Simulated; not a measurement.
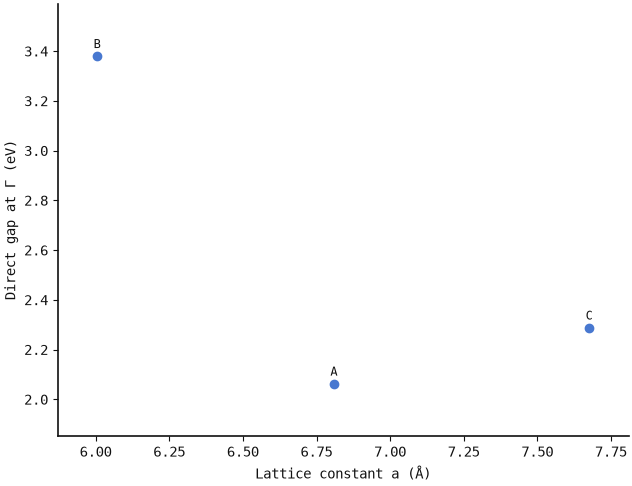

Direct gap at Γ, for three antifluorite-type crystals against the lattice constant, each in its database cell. All by the program (PAW made for the crystal) with PBE, without spin-orbit coupling, no moments; potentials: PAW data sets made for the crystal.

Which letter is which compound? They are Li2Se, K2Se and Na2Se.

A is Na2Se; B is Li2Se; C is K2Se.

How does the value at Γ change from Li to K?

Li2Se 3.38, Na2Se 2.06 and K2Se 2.29 eV: it doesn't move in one direction down the group.

| compound | a (Å) | k mesh | Γ (eV) | smallest gap found (eV) |
| --- | --- | --- | --- | --- |
| Li2Se | 6.005 | 8×8×8 | 3.38 | 2.98 |
| Na2Se | 6.809 | 6×6×6 | 2.06 | 2.06 |
| K2Se | 7.676 | 6×6×6 | 2.29 | 2.15 |

Spin-orbit coupling is left out, which matters for Se. LDA, GGA and most meta-GGA functionals understate gaps. In Li2Se and K2Se the smallest gap is indirect or lies off these points.

Time and hardware: 3 timed runs behind this (inputs of 3 atoms) took 4.5 to 14 s of wall time each, on one thread of Arm Neoverse V2 (where recorded). Some hosts were shared with other jobs. The program was a development build.
